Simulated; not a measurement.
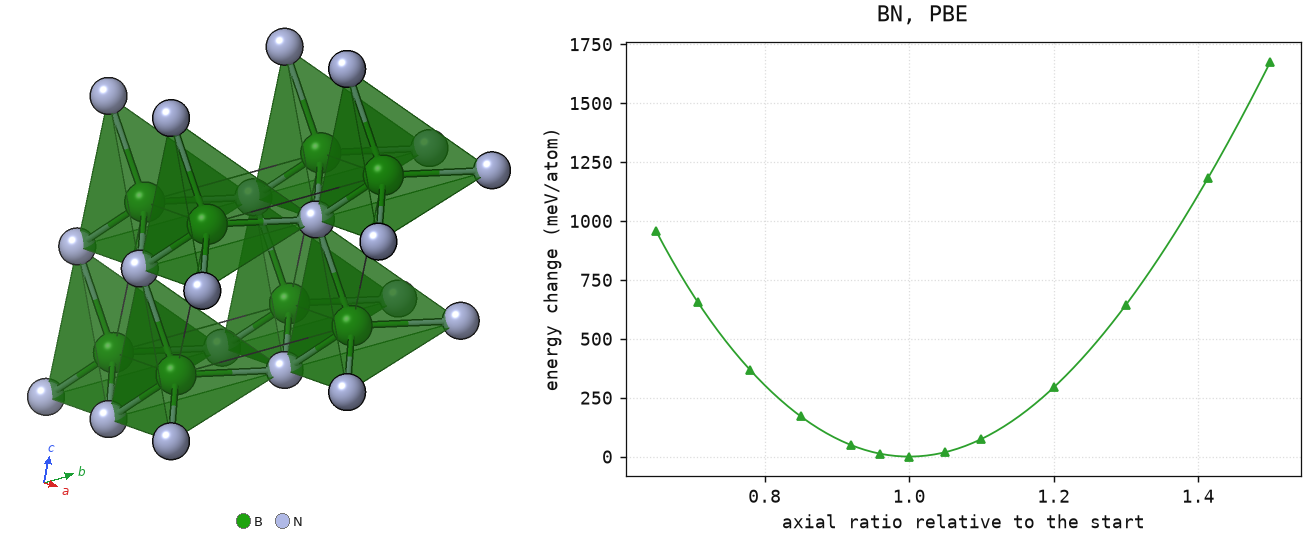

The plot gives the computed energy change against relative axial ratio for BN, space group F-43m (No. 216). The cell is drawn beside the plot.

Cell as given: a = 2.563 Å, b = 2.563 Å, c = 2.563 Å, α = 60.00°, β = 60.00°, γ = 60.00°; 2 atoms.

Computed with an electronic-structure code: deformation of a crystal at fixed volume, lengths along the axis scaled against those across it, fractional coordinates fixed, by plane-wave density functional theory with PAW datasets, free energies less that of the undisturbed cell; scalar-relativistic. Level: PBE, no spin polarisation.

wave cutoff 420 eV; k mesh 12×12×12; occupations Gaussian; smearing width 0.05 eV; k shift (0, 0, 0) (mesh steps); start relaxed; path tetragonal; axis direction (0, 0, 1) (Cartesian unit vector).

Tabulate the plotted points.

| axial ratio relative to the start | energy change (meV/atom) |
| --- | --- |
| 0.650 | 956 |
| 0.707 | 657 |
| 0.780 | 367 |
| 0.850 | 170 |
| 0.920 | 48 |
| 0.960 | 12 |
| 1.000 | 0 |
| 1.050 | 19 |
| 1.100 | 75 |
| 1.200 | 293 |
| 1.300 | 644 |
| 1.414 | 1184 |
| 1.500 | 1676 |

Limits of the calculation: gap closes along the scan on a mesh chosen for the insulator.

Run times: 13 of the runs behind this (PBE single point; inputs of 2 atoms) took 1.1 to 2.4 s of wall time each (median 1.6 s), on one thread of Arm Neoverse V2. Launch command: `dft run input.yaml --threads 1 --pin off --max-ram 2560MiB --backend cpu --events-out ev --progress --plain --runs-dir out`. The hosts were shared with other jobs. The program was a development build.
